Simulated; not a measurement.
Here is a crystal structure:

```xyz
16
Lattice="9.2456 0.0000 0.0000 0.0000 9.2456 0.0000 0.0000 0.0000 9.2456" Properties=species:S:1:pos:R:3 pbc="T T T"
Cs    2.3114    2.3114    6.9342
Cs    2.3114    6.9342    6.9342
Cs    4.6228    0.0000    0.0000
Sb    0.0000    0.0000    0.0000
Cs    2.3114    6.9342    2.3114
Cs    2.3114    2.3114    2.3114
Cs    4.6228    4.6228    4.6228
Sb    0.0000    4.6228    4.6228
Cs    6.9342    2.3114    2.3114
Cs    6.9342    6.9342    2.3114
Cs    0.0000    0.0000    4.6228
Sb    4.6228    0.0000    4.6228
Cs    6.9342    6.9342    6.9342
Cs    6.9342    2.3114    6.9342
Cs    0.0000    4.6228    0.0000
Sb    4.6228    4.6228    0.0000
```

Q: Work out the structure from the coordinates.

A: It has the composition Cs3Sb. Its lattice is face-centred cubic, its space group Fm-3m (No. 225). It belongs to the family called D0₃ (BiF₃ or Fe₃Al type). Cell content 12 Cs, 4 Sb; Z = 4. Around each Sb lie 14 Cs at 4.00 to 4.62 Å. The bonds build a three-dimensional framework.

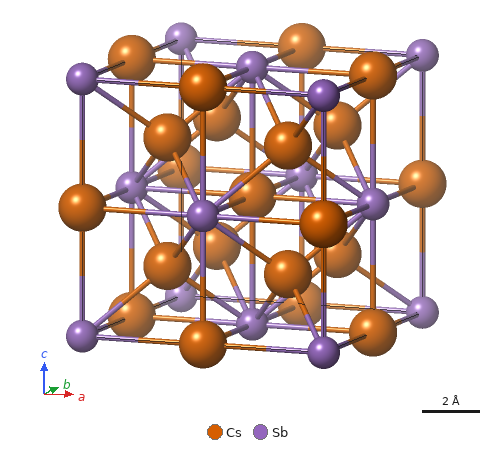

The crystal in a ball-and-stick representation, seen slightly off an axis. The lines enclose the conventional unit cell; boundary atoms appear with their images. Colours: caesium orange, antimony purple.

Origin of the cell: a structure listed in the Materials Project. Earlier steps of the study may have refined or changed the cell and positions. It went into a calculation with the program.

Cost: the PBEsol single point behind this (4 atoms in its input) took 5.8 s (wall time) on one thread (processor not recorded). The program was a development build.
